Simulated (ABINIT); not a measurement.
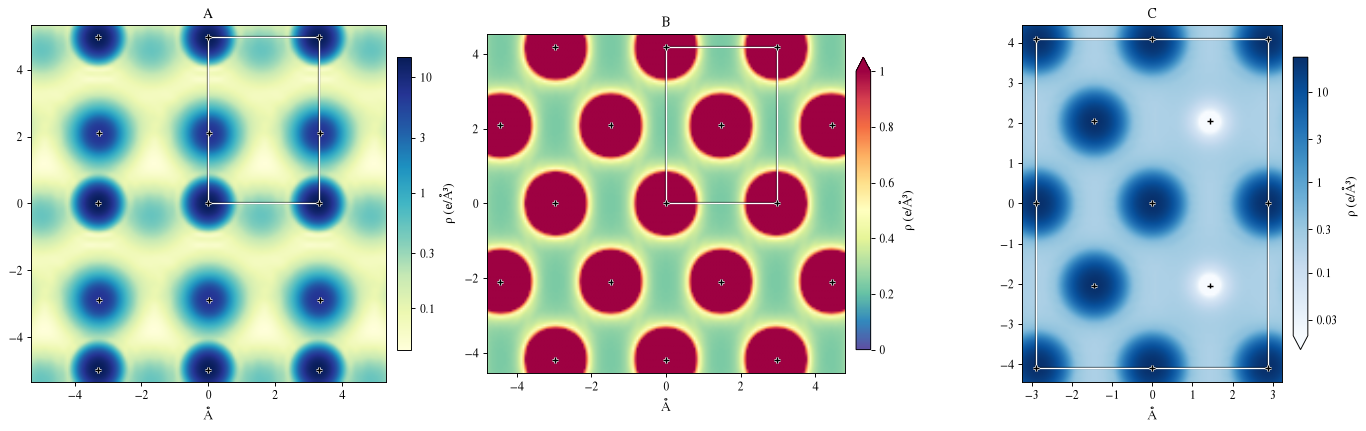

The valence electron density of 3 systems, each on a plane through atoms (crosses mark nuclei in the plane).

All numbers below come from Kohn-Sham DFT of a periodic cell, PBE, JTH PAW PBE v2.0 in ABINIT 10.8.3.

System 1: Cr, the (011) plane of the conventional cell. Space group Im-3m; a cell that goes back to a database of computed crystals (as listed there, or changed since), not necessarily the ambient phase; computed pressure about −25 GPa in this cell; spin-polarised.

```
Cr
1.0
     2.96890    0.00000    0.00000
     0.00000    2.96890    0.00000
     0.00000    0.00000    2.96890
Cr
2
Direct
  0.00000 0.00000 0.00000
  0.50000 0.50000 0.50000
```

System 2: AlCu₃, the (101) plane of the conventional cell. Space group Fm-3m; a cell that goes back to a database of computed crystals (as listed there, or changed since), not necessarily the ambient phase; computed pressure about 6 GPa in this cell.

System 3: MgO, the (100) plane of the conventional cell. Space group P1; a cell that goes back to a database of computed crystals (as listed there, or changed since), not necessarily the ambient phase; not relaxed (largest force 1.5 eV/Å); computed pressure about 4 GPa in this cell.

```
Mg O
1.0
    -1.65389   -2.86463    0.00000
     3.30779    0.00000    0.00000
     0.00000    0.00000    4.98288
Mg O
2 2
Direct
  0.65037 0.31393 0.48706
  0.32622 0.64896 0.00891
  0.66888 0.33209 0.90705
  0.33892 0.64311 0.41259
```

Question: Which map belongs to which system?

Answer: Panel A is system 3, MgO: the plane holds Mg and O. Panel B is system 1, Cr: the plane holds Cr. Cr–Cr (2.57 Å): ρ at the midpoint is about 0.33 e/Å³. Panel C is system 2, AlCu₃: the plane holds Cu and Al. Cu–Cu (2.50 Å): ρ is about 0.29 e/Å³ halfway.

Cost: 3 timed runs behind this (PBE single point) needed 99 s to 5.7 min of wall time each, on one thread of Arm Neoverse V1. Launch command: `abinit run.abi > log 2>&1`. The hosts were shared with other jobs, which can slow a run.
